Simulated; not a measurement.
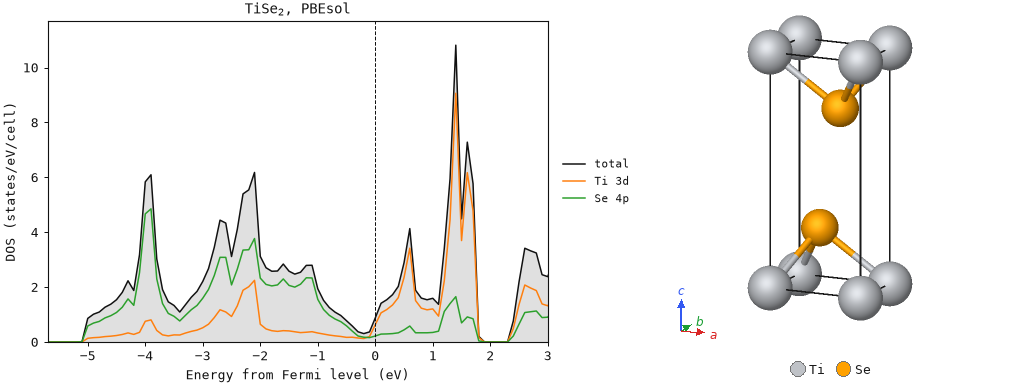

Write a caption that states what the plot shows.

Density of states of TiSe₂, space group P-3m1, 3 atoms in the cell, beside the structure. Computed with an electronic-structure code: DFT PBEsol, scalar-relativistic, plane waves, PAW, no spin polarisation, 18×18×8 k mesh, 420 eV cutoff. Energies are counted from the Fermi level. The partial curves are projected on Löwdin-orthogonalised atomic shells.

It is a metal. The density of states at the Fermi level isn't well fixed here: it changes fast, and within 0.3 eV it runs from 0.31 to 1.7 per eV and cell. The tallest peak in the window is at 1.4 eV; by projected weight it is Ti 3d (80 %) and Se 4p (20 %).

Time and hardware: the PBEsol single point behind this (3 atoms in its input) needed 2.5 min (wall time) on one thread of Arm Neoverse N1, with a peak memory of 0.85 GiB. The host was shared, and the program was a development build.
